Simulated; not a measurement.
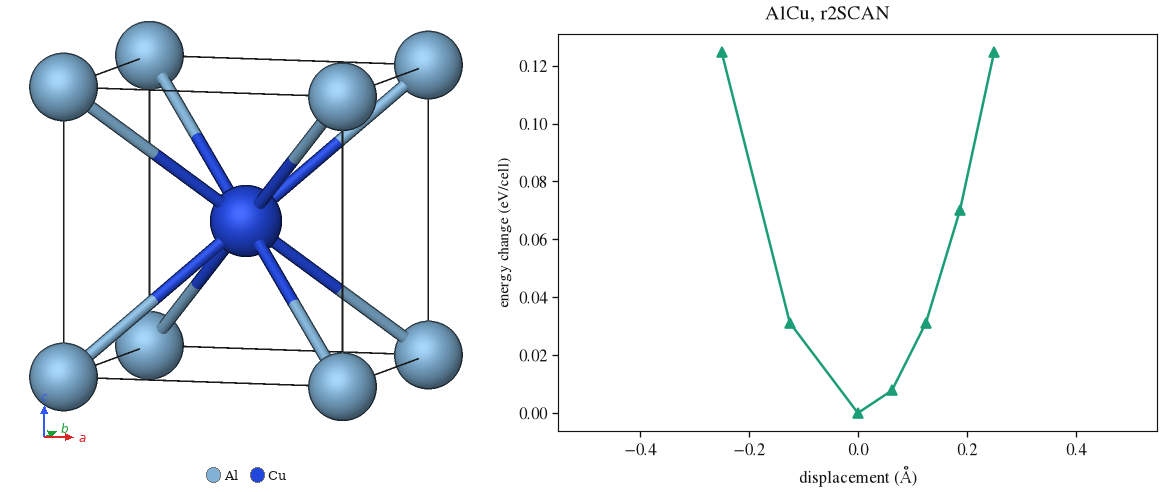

The plot gives the computed energy change against displacement for AlCu, space group Pm-3m (No. 221). The cell is drawn beside the plot.

Starting cell:
```yaml
crystal:
  lattice:
    - [2.99751, 0.00000, 0.00000]
    - [0.00000, 2.99751, 0.00000]
    - [0.00000, 0.00000, 2.99751]
  atoms:
    - { symbol: Al, position: [0.00000, 0.00000, 0.00000] }
    - { symbol: Cu, position: [0.50000, 0.50000, 0.50000] }
```

Method: all atoms of one element of a crystal moved along a line, all else fixed, by plane-wave density functional theory with PAW datasets, free energies less that of the undisturbed cell; scalar-relativistic. Level: r2SCAN, no spin polarisation.

```json
{"setting": "wave cutoff", "value": "500 eV"}
{"setting": "k mesh", "value": "16×16×16"}
{"setting": "occupations", "value": "Gaussian"}
{"setting": "smearing width", "value": "0.15 eV"}
{"setting": "k shift", "value": "(0, 0, 0) (mesh steps)"}
{"setting": "start", "value": "as given"}
{"setting": "moved element", "value": "Cu"}
{"setting": "direction", "value": "(0, 0, 1) (Cartesian unit vector)"}
```

The points at displacement −0.375, −0.125, 0.25 and 0.5 follow from computed ones by symmetry.

The points at displacement −0.5000 Å, −0.3750 Å, 0.3125 Å, 0.3750 Å, 0.4375 Å and 0.5000 Å are left out of the plot. What values does the calculation give there?

```csv
displacement (Å),energy change (eV/cell)
-0.5000,0.4930
-0.3750,0.2794
0.3125,0.1944
0.3750,0.2794
0.4375,0.3791
0.5000,0.4930
```

Keep in mind: reference crystal is not relaxed.

Time and hardware: 9 of the runs behind this (r2SCAN single point; inputs of 2 atoms) needed 22 to 48 s of wall time each (median 36 s), on one thread of AMD EPYC (Zen 3) or Arm Neoverse V1. Launch command: `dft run input.yaml --threads 1 --pin off --max-ram 2560MiB --backend cpu --events-out ev --progress --plain --runs-dir out`. The hosts were shared, so the times are rough. The program was a development build.
